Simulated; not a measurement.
# Single-point calculation of WS$_{2}$

- system: WS$_{2}$ (P6₃/mmc, 6 atoms in the cell)
- method: DFT, PBE, dispersion d3bj, plane waves, PAW, spin-polarised

The structure derives from a Materials Project entry. Some settings of this run were made unusual or wrong on purpose.

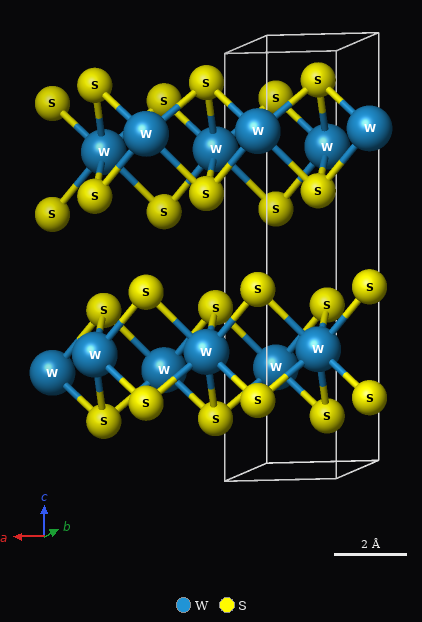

Fig. 1: The structure (ball-and-stick view of the cell of the calculation, repeated 3 × 2 × 1, seen at an oblique angle). An atom can appear more than once, as a periodic image. Near neighbours in the periodic cell (some may lie outside the picture): W has 6 S at 2.41 Å; S has 3 W at 2.41 Å.

**Outcome**

```csv
quantity,value
outcome,converged
space group (tolerance 0.01 Å),P6₃/mmc (194)
electrons treated,52
free energy,−24385.3200 eV
Fermi energy,12.510 eV
gap on the k-point mesh,0.89 eV
net moment of the cell,0.00 μB
integrated absolute moment,0.00 μB
pressure,−0.01 GPa
largest force (length of the vector),under 0.001 eV/Å
hardware,"4 threads of Intel Xeon (Granite Rapids), 96 GiB of memory available, shared host"
wall time,6.4 s (CPU time 21 s)
peak memory,0.68 GiB
```

**Notes**

This input holds a deliberate fault: a spin that needn't suit the system (`magnetization`). The run converged; whether the setting changed the result can't be told without a sound run beside it. Warnings of the run: starting moments were lost or changed; the structure was made exactly symmetric.

**Input file**
```yaml
crystal:
  lattice:
    - [3.1541066627, 0.0, 0.0]
    - [-1.5770533313, 2.7315364961, 0.0]
    - [0.0, 0.0, 12.1445021927]
  atoms:
    - { symbol: W, position: [0.3333333333, 0.6666666667, 0.7499960396] }
    - { symbol: W, position: [0.6666666667, 0.3333333333, 0.2500039604] }
    - { symbol: S, position: [0.3333333333, 0.6666666667, 0.1203377666] }
    - { symbol: S, position: [0.6666666667, 0.3333333333, 0.6203321176] }
    - { symbol: S, position: [0.3333333333, 0.6666666667, 0.3796678824] }
    - { symbol: S, position: [0.6666666667, 0.3333333333, 0.8796622334] }
basis:
  ecutwfc: 420
kpoints:
  mp_grid: { grid: [12, 12, 2] }
hamiltonian:
  xc: pbe
  dispersion: d3bj
scf:
  occupations: { method: gaussian, width: 0.02 }
  max_iter: 50
output:
  forces: true
  eigenvalues: true
  stress: true
magnetization:
  spin_polarized: true
  initial_magnetization: 40
```

Command:
```bash
dft run input.yaml --threads 4 --pin off --max-ram 10240MiB --backend cpu --events-out ev --progress --plain --runs-dir out
```

**Output**
```
Warning: the atoms were moved onto the symmetric positions of the space group found under crystal.symmetry.tolerance 1.0e-5 (fractional; no operation is sought that the atoms, as they stand in a round, miss by more than twice it, and no atom is moved by as much as it), and the run uses the moved positions. Before a round's move an operation carried an atom to 9.62e-5 Å from where it should land, the largest such distance. Atom 0 (counting from 0) moved farthest, by 4.81e-5 Å; the longest move in fractions of the cell, of whichever atom, is 0.39 of the tolerance, in 1 round. To run the atoms as typed, lower crystal.symmetry.tolerance until the operations that they miss are no longer found, or set crystal.symmetry.detect: false (a key that needs symmetry detection or time reversal refuses this as the deck is read). The positions used, in the order of the run's atom list: position: [0.3333333333333333, 0.6666666666666666, 0.75]; position: [0.6666666666666666, 0.3333333333333333, 0.24999999999999997]; position: [0.3333333333333333, 0.6666666666666666, 0.1203349421]; position: [0.6666666666666666, 0.3333333333333333, 0.6203349421]; position: [0.3333333333333333, 0.6666666666666666, 0.37966505790000005]; position: [0.6666666666666666, 0.3333333333333333, 0.8796650579]; The lattice was moved too: crystal.lattice keeps the space group found at crystal.symmetry.tolerance 1.0e-5 only nearly: the operation that it misses by the most changes a squared length by the fraction 4.62e-11. The run uses the lattice that is a stretch of the typed one, with no rotation, onto the one that keeps every operation to a double's rounding (on a very oblique basis the stretch itself rounds by more); the deck's lattice vector that moved farthest moved by 3.84e-11 Å. To run the lattice as typed, set crystal.symmetry.detect: false, as for the atoms. crystal.lattice made exact, in Å and degrees: [[3.1541066626746224, -2.8867445195146135e-11, 0.0], [-1.577053331312311, 2.7315364961364113, 0.0], [0.0, 0.0, 12.1445021927]]. Pasted over the deck's crystal.lattice, beside positions in fractional coordinates, it runs the same cell (given as lengths and angles, that cell in the form's own orientation, a rigid turn of the misfit's size from the one run here, for which a checkpoint.post_process_only pass over this run's state can be refused: where this run relaxes nothing, give such a pass this deck's own crystal.lattice, as typed; behind a relaxation, as crystal.lattice, the state's own cell, identity.cell in its checkpoint.json), and a matrix so pasted ends this notice, except on a very skew basis of the lattice, where the rounding of the pasted numbers themselves can read as a misfit: the cell is then moved again, and that move is told again. The lattice as run is in this notice's lattice.as_run_ang field (Run.prep()["deck_notices"] in Python, the deck_notice line of an events file, deck_notices of dft run --dry-run=json, or deck_notices in record.json in the deck's checkpoint.write directory).
Warning: where an SCF of this run starts from atoms to list the orders of its open shells, W (sites 0, 1, from 0) starts with 4.00 μB on its 5d shell, in the place of the 6.67 μB that the deck gives it: its open shells can hold no more by Hund's first rule. To start from spheres of the given moment, type scf.initial_density.shell_occupations: []
Warning: where an SCF of this run starts from atoms to list the orders of its open shells, S (sites 2, 3, 4, 5, from 0) starts with 2.00 μB on its 3p shell, in the place of the 6.67 μB that the deck gives it: its open shells can hold no more by Hund's first rule. To start from spheres of the given moment, type scf.initial_density.shell_occupations: []
Engine: dft, x86_64-unknown-linux-gnu
Pseudopotentials: kind: paw
Pseudopotential: W, paw, valence charge 14, recommended cutoff 420 eV (normal), W.paw
Pseudopotential: S, paw, valence charge 6, recommended cutoff 420 eV (normal), S.paw
Functional definition: PBE
  parameter kappa = 0.804
  parameter beta = 0.06672455060314922
  exchange = pbe_x(kappa = kappa, mu = beta*pi^2/3)
  correlation = pbe_c(beta = beta)
Crystal: 6 atoms, lattice volume = 104.632 Å³
Basis set: ecut = 420 eV, 2033 PW (Γ), exchange–correlation on 48×48×180 points (8 copies of the dense FFT grid, shifted against one another)
Bands: 56, of which v1, the nominal top of the filled ones, is band 26 counted from 1 (25 counted from 0)
Symmetry: 24 space group operations
Space group: P63/mmc (ITA 194), of the structure as read, at distance tolerance 4.7e-5 Å
Magnetic group: BNS 194.263 (UNI 1493), of the structure as read, at distance tolerance 4.7e-5 Å
k-points: 38 of 288
Non-local potential: W, projectors of the file, l = 0: 3, l = 1: 2, l = 2: 2, l = 3: 1
Non-local potential: S, projectors of the file, l = 0: 2, l = 1: 2, l = 2: 2
PAW form: soft (Blöchl's): semilocal exchange-correlation on the pseudo side does not see the compensation charge
PAW one-centre angular grid: W, 590 points (default); XC on 64 Gauss nodes
PAW one-centre angular grid: S, 110 points (default); XC on 64 Gauss nodes
Initial density: superposition of atomic densities (chi_scale 0.1, normalization cell)
Starting moments: Σ|m| = 40 μB on 6 of 6 sites
Initial wavefunctions: pseudopotential atomic-orbital guess
Functional: x = pbe(κ = 0.804, μ = 0.2195149727645171), c = pbe(β = 0.06672455060314922)
SCF iter   1: F=—  HF=-24096.452191 eV  |F-HF|=—  |Δ(HF+E_count)|=         —  Δρ=1.63e-1 (↑1.31e-1 ↓1.63e-1)  dr2=5.63e0  dr2_m=2.01e1  M=40.000 μB ∫|m|=40.000 μB  β_m=0.30  ethr=3.10e-3  ⟨swp⟩=9.4  Hψ=22349  notcnv=0  defer=1
Mixer restart at iter 1: flushing history
preconditioner: auto → Kerker (q_TF=auto, 2.428 Å⁻¹)  [metal: Δε(μ)=0.013 eV  Ē_g=12.084 eV  σ=0.020 eV  W_gap=0.35  n_scr=26 (ndim 8)  ℏωp=21.2 eV  f_vac=0.000  D(μ)=35.70/eV (n_scr^D=834)]
spin=Collinear: Kerker preconditioning applied to the charge; magnetization (m = ρ↑ − ρ↓) channel mixes plain (no charge-response kernel on spin).
SCF iter   2: F=—  HF=-24380.968205 eV  |F-HF|=—  |Δ(HF+E_count)|=         —  Δρ=1.50e-1 (↑1.43e-1 ↓1.50e-1)  dr2=3.56e0  dr2_m=2.01e1  M=0.146 μB ∫|m|=0.654 μB  β_m=0.30  ethr=3.10e-3  ⟨swp⟩=2.1  Hψ=6947  notcnv=0  defer=398
Mixer restart at iter 2: flushing history
preconditioner: auto → Resta (q_TF=auto, 2.428 Å⁻¹)  ε∞=3.1  [insulator: Δε(μ)=0.097 eV  Ē_g=15.130 eV  σ=0.020 eV  W_gap=0.59  n_scr=26 (ndim 8)  ℏωp=21.8 eV  f_vac=0.000  D(μ)=1.19/eV (n_scr^D=4)  ε∞_Penn≈3.1]
spin=Collinear: Resta preconditioning applied to the charge; magnetization (m = ρ↑ − ρ↓) channel mixes plain (no charge-response kernel on spin).
SCF iter   3: F=—  HF=-24382.328487 eV  |F-HF|=—  |Δ(HF+E_count)|=    1.36e0  Δρ=1.05e-1 (↑1.01e-1 ↓1.05e-1)  dr2=1.24e0  dr2_m=9.90e0  M=0.042 μB ∫|m|=0.466 μB  β_m=0.64  ethr=3.10e-3  ⟨swp⟩=2.2  Hψ=6122  notcnv=0  defer=399
SCF iter   4: F=—  HF=-24385.280963 eV  |F-HF|=—  |Δ(HF+E_count)|=    2.95e0  Δρ=5.10e-3 (↑5.10e-3 ↓4.02e-3)  dr2=5.58e-2  dr2_m=9.07e-3  M=0.000 μB ∫|m|=0.071 μB  β_m=0.70  ethr=2.39e-3  ⟨swp⟩=2.5  Hψ=8037  notcnv=0  defer=481
SCF iter   5: F=—  HF=-24385.316309 eV  |F-HF|=—  |Δ(HF+E_count)|=   3.53e-2  Δρ=1.64e-3 (↑1.64e-3 ↓9.87e-4)  dr2=5.14e-3  dr2_m=4.22e-4  M=0.000 μB ∫|m|=0.024 μB  β_m=0.85  ethr=1.07e-4  ⟨swp⟩=3.6  Hψ=8133  notcnv=0  defer=530
SCF iter   6: F=—  HF=-24385.319634 eV  |F-HF|=—  |Δ(HF+E_count)|=   3.32e-3  Δρ=2.48e-4 (↑2.48e-4 ↓2.27e-4)  dr2=3.17e-4  dr2_m=1.22e-5  M=0.000 μB ∫|m|=0.003 μB  β_m=0.92  ethr=9.89e-6  ⟨swp⟩=2.0  Hψ=7197  notcnv=0  defer=530
SCF iter   7: F=—  HF=-24385.319964 eV  |F-HF|=—  |Δ(HF+E_count)|=   3.30e-4  Δρ=5.56e-5 (↑4.79e-5 ↓5.56e-5)  dr2=1.35e-5  dr2_m=1.30e-7  M=0.000 μB ∫|m|=0.000 μB  β_m=0.96  ethr=6.09e-7  ⟨swp⟩=2.1  Hψ=6980  notcnv=0  defer=530
SCF iter   8: F=—  HF=-24385.319957 eV  |F-HF|=—  |Δ(HF+E_count)|=   7.26e-6  Δρ=1.48e-5 (↑1.30e-5 ↓1.48e-5)  dr2=1.37e-6  dr2_m=1.18e-8  M=0.000 μB ∫|m|=0.000 μB  β_m=0.98  ethr=2.60e-8  ⟨swp⟩=2.1  Hψ=5670  notcnv=0  defer=530
SCF iter   9: F=—  HF=-24385.319959 eV  |F-HF|=—  |Δ(HF+E_count)|=   2.08e-6  Δρ=3.60e-6 (↑3.60e-6 ↓3.35e-6)  dr2=7.64e-8  dr2_m=2.33e-9  M=0.000 μB ∫|m|=0.000 μB  β_m=0.99  ethr=2.64e-9  ⟨swp⟩=2.0  Hψ=5498  notcnv=0  defer=530
SCF iter  10: F=—  HF=-24385.319959 eV  |F-HF|=—  |Δ(HF+E_count)|=   1.05e-7  Δρ=5.51e-7 (↑5.03e-7 ↓5.51e-7)  dr2=1.99e-9  dr2_m=2.07e-11  M=0.000 μB ∫|m|=0.000 μB  β_m=0.99  ethr=1.47e-10  ⟨swp⟩=2.0  Hψ=5477  notcnv=0  defer=530
SCF iter  11: F=-24385.319959 eV  HF=-24385.319959 eV  |F-HF|=2.55e-11  |Δ(HF+E_count)|=   2.45e-9  Δρ=1.20e-7 (↑1.12e-7 ↓1.20e-7)  dr2=6.05e-11  dr2_m=3.67e-13  M=0.000 μB ∫|m|=0.000 μB  ethr=3.82e-12  ⟨swp⟩=9.1  Hψ=16023  notcnv=0
SCF 1 converged in 11 iterations: F = -24385.319959 eV  dr2 = 6.05e-11
  greatest PAW one-centre occupation: 1.000 electrons in one spin orbital (limit 2), on the W atom at site 1 (counted from 0), in its partial waves of l = 0
```

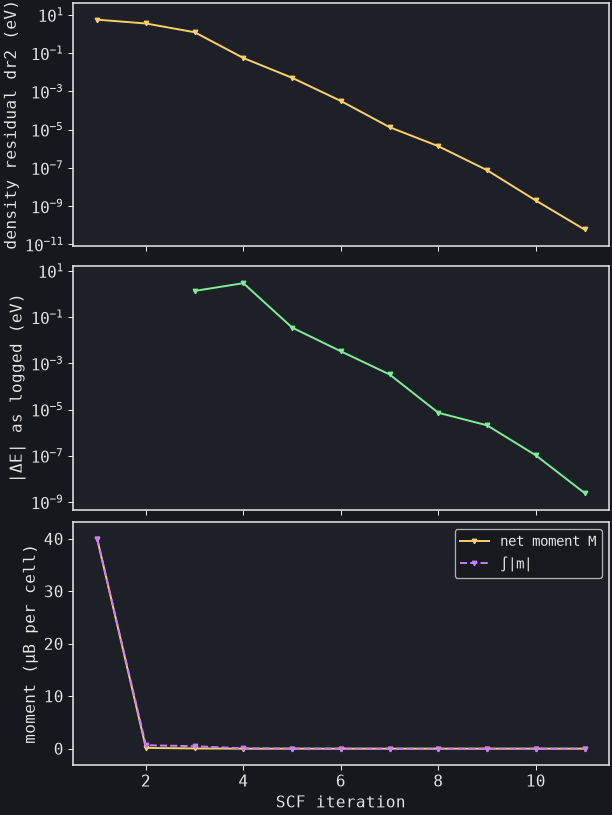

Fig. 2: Convergence of the self-consistent field: density residual dr2, size of the energy change and magnetic moment against the SCF iteration. The residual falls at every step. The net moment goes from 40.0 to 0.0 μB per cell, and ∫|m| falls to zero.

```
WARN: the starting moments were not kept: the SCF closed with an absolute magnetisation of 7.8e-7 μB, where they sum to 40 μB in size (6 sites). That is at most 0.1 of that sum. Measured as dr2_m measures the in/out step, that magnetisation stands 3.1e-14 eV from none, at or under the dr2_threshold of 1.0e-7 eV: it is no larger than a step whose dr2_m would equal this threshold. The system may hold no moment; this SCF shows only that its start led to no more than that. To try another start: raise the starting moments (crystal.atoms[].spin, magnetization.per_species, magnetization.initial_magnetization, or on a non-collinear deck that types none of these the spinor_matrix: blocks that start its atoms; where the total moment is fixed, keep their sum and leave initial_magnetization as it is; typed ones take the place of any that the run laid by itself, positive ones on a crystal's lanthanoids without a Hubbard term where scf.initial_density.shell_occupations: [] is typed) or, if the notice of its spin-set hold's release reads "site moments contracting" or "site moments show no strong build", lengthen the hold (scf.mixing.spin_hold: { on: { confirm: 4 } }). Each may lead to a state that holds a moment. A second SCF, from the converged charge density, with the starting moments and any scf.initial_density.shell_occupations laid on it anew, would have followed, and was not run: the deck does not ask for one (magnetization.retry_lost_moments is false, the default). To let it run, set magnetization.retry_lost_moments: true and run the deck again, where that key's refused combinations let it; where memory then withholds it, that run's warning says so.
SCF converged after 11 iterations
Magnetization: 0.0000 μB (26.0000 up, 26.0000 down)
Absolute magnetization: 0.0000 μB (∫|ρ↑−ρ↓|, with the PAW one-centre terms)
Spin contamination: 0.0000 ħ² per cell (⟨S²⟩ above its minimum at these occupations)
Per-site moments (μB) at R_I (Å): [(3.609382966813059e-8, 0.9930773715060963), (3.609382962755063e-8, 0.9930773715060963), (2.171274053116529e-8, 0.9930773715060963), (2.1712740552447104e-8, 0.9930773715060963), (2.171274053701975e-8, 0.9930773715060967), (2.1712740541711362e-8, 0.993077371506097)]
Free energy (F): -24385.319959 eV
Harris-Foulkes:  -24385.319959 eV  (|F-HF|=2.55e-11)
Internal energy: -24385.319959 eV  (E = F + TS)
E sigma→0 (E₀):  -24385.319959 eV
Fermi energy:    12.509765 eV
--- Per-component energies (eV) ---
  E_band       = -357.581104
  E_kinetic    = 1334.632499
  E_local      = -3362.473286  (includes V_loc(G=0)·N_el)
  E_nonlocal   = 114.823443
  E_hartree    = 1328.529111
  E_xc         = -925.242307
  E_vxc        = -831.355932  (∫ρ·V_xc dr)
  E_paw        = -19526.335400  (= ΣΔE_a)
  E_vpaw       = -270.265693  (= ΣTr[D̂ρ^β])
  E_aug_tail   = -0.000123  (compensation charges beyond the density's cutoff)
  E_ewald      = -3346.643371
  E_disp       = -2.610525  (pairwise vdW)
  E_smearing   = -0.000000  (= −TS)
  E_closure    = 0.000000  (closes the sum)
  Σ components = -24385.319959   (vs F -24385.319959, Δ=0.00e0)
--- Forces (eV/Å), atoms counted from 1 ---
  atom   1  W      0.00000000     0.00000000     0.00000000
  atom   2  W     -0.00000000    -0.00000000     0.00000000
  atom   3  S      0.00000000     0.00000000    -0.00047824
  atom   4  S     -0.00000000     0.00000000    -0.00047824
  atom   5  S      0.00000000     0.00000000     0.00047824
  atom   6  S     -0.00000000     0.00000000     0.00047824
  max |Σ_I F_I| component: 8.67e-18 eV/Å
--- Stress (GPa, compression-positive) ---
       -0.003134       0.000000       0.000000
        0.000000      -0.003134       0.000000
        0.000000       0.000000      -0.013971
  P = ⅓ Tr σ = -0.0067 GPa (-0.067 kbar)
--- Band table (eV; the first three rows and the last of 76) ---
  k-point 0 ↑: bands = ["-62.5245", "-62.5245", "-26.8253", "-26.8252", "-26.6432", "-26.6432", "-26.6431", "-26.6431", "-3.6431", "-3.3605", "-2.1346", "-1.6080", "4.3014", "5.5022", "8.0750", "8.5495", "8.5495", "8.5676", "8.5676", "9.7757", "9.7757", "9.8437", "9.8437", "10.6427", "10.7680", "12.0645", "14.3145", "14.3145", "14.3274", "14.3274", "14.3340", "14.3340", "14.5639", "14.5639", "16.7875", "17.0059", "19.7445", "20.3575", "20.7980", "21.6227", "21.6227", "22.1395", "22.1395", "22.5241", "23.3760", "23.4986", "23.4986", "24.5403", "24.5403", "24.7889", "26.6283", "26.7776", "26.9664", "26.9664", "26.9912", "26.9912"]
  k-point 1 ↑: bands = ["-62.5245", "-62.5245", "-26.8252", "-26.8252", "-26.6431", "-26.6431", "-26.6431", "-26.6431", "-3.5209", "-3.5209", "-1.8576", "-1.8576", "4.8121", "4.8121", "8.5584", "8.5584", "8.5584", "8.5584", "9.1155", "9.1155", "9.8096", "9.8096", "9.8096", "9.8096", "11.7554", "11.7554", "14.3011", "14.3011", "14.3011", "14.3011", "14.4678", "14.4678", "14.4678", "14.4678", "16.9010", "16.9010", "20.0315", "20.0315", "21.4233", "21.4233", "21.8614", "21.8614", "21.8614", "21.8614", "23.9450", "23.9450", "23.9450", "23.9450", "24.1544", "24.1544", "27.3914", "27.3914", "27.3914", "27.3914", "27.4277", "27.4277"]
  k-point 2 ↑: bands = ["-62.5232", "-62.5232", "-26.8207", "-26.8206", "-26.6684", "-26.6683", "-26.6490", "-26.6490", "-3.5248", "-3.2423", "-2.0822", "-1.5710", "4.4438", "5.6436", "7.9058", "8.2368", "8.2671", "8.6614", "8.6872", "9.3411", "9.5861", "9.6602", "9.8393", "10.7687", "10.7855", "11.8170", "14.1947", "14.2162", "14.2176", "14.2822", "14.3086", "14.4726", "14.5076", "14.5688", "17.3310", "17.5319", "20.1943", "20.5737", "20.8280", "21.5227", "21.8161", "21.9529", "22.4730", "22.5189", "22.7894", "23.4253", "23.4625", "23.7817", "24.5874", "25.0180", "26.4099", "26.5143", "26.5483", "27.2674", "27.2892", "27.3295"]
  k-point 37 ↓: bands = ["-62.5030", "-62.5030", "-26.9162", "-26.9162", "-26.8805", "-26.8805", "-26.7482", "-26.7482", "-0.9571", "-0.9571", "-0.8937", "-0.8937", "5.5028", "5.5028", "5.9030", "5.9030", "6.8211", "6.8211", "7.1973", "7.1973", "8.2773", "8.2773", "8.8931", "8.8931", "11.3563", "11.3563", "13.3237", "13.3237", "14.5651", "14.5651", "15.4266", "15.4266", "16.8223", "16.8223", "18.5321", "18.5321", "18.6914", "18.6914", "20.7886", "20.7886", "22.7395", "22.7395", "23.6432", "23.6432", "23.6442", "23.6442", "23.8395", "23.8395", "24.2585", "24.2585", "25.6317", "25.6317", "26.8966", "26.8966", "29.6102", "29.6102"]
```
